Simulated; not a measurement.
System: Co, space group P6_3/mmc (No. 194).

Structure:
```
CELL_PARAMETERS angstrom
2.49160 0.00000 0.00000
-1.24580 2.15778 0.00000
0.00000 0.00000 8.09332
ATOMIC_POSITIONS crystal
Co 0.00000 0.00000 0.00000
Co 0.33333 0.66667 0.25000
Co 0.00000 0.00000 0.50000
Co 0.66667 0.33333 0.75000
```

Calculation: deformation of a crystal at fixed volume, lengths along the axis scaled against those across it, fractional coordinates fixed, by plane-wave density functional theory with PAW datasets, free energies less that of the undisturbed cell, pressure positive in compression; scalar-relativistic. Level: PBE, collinear spin.

- wave cutoff: 420 eV
- k mesh: 24×24×8
- occupations: Gaussian
- smearing width: 0.15 eV
- k shift: (0, 0, 0) (mesh steps)
- start: relaxed
- path: axial
- axis direction: (0, 0, 1) (Cartesian unit vector)

Predict the energy change and pressure against relative axial ratio. The relative axial ratio takes the values 0.85, 0.92, 1.00, 1.10, 1.20.

The energy change is 159 meV/atom at relative axial ratio 0.85 and 223 meV/atom at 1.20; the lowest computed point is at relative axial ratio 1.00 (0 meV/atom). The pressure goes from 6.220 GPa at relative axial ratio 0.85 to 9.438 GPa at 1.20, not monotonically, with a low of 0.248 GPa at 1.00.

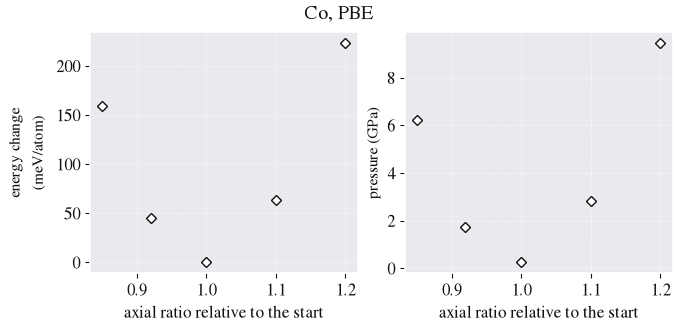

Limits of the calculation: state may not be the lowest; the atomic fractions, and in a volume scan the shape, are frozen while scaling, which makes layered, chain and framework solids too stiff.

Time and hardware: 5 of the runs behind this (PBE single point; inputs of 4 atoms) took 94 s to 1.8 min of wall time each (median 1.7 min), on one thread of Intel Xeon Platinum 8375C (Ice Lake). Launch command: `dft run input.yaml --threads 1 --pin off --max-ram 2560MiB --backend cpu --events-out ev --progress --plain --runs-dir out`. The hosts were shared with other jobs. The program was a development build.
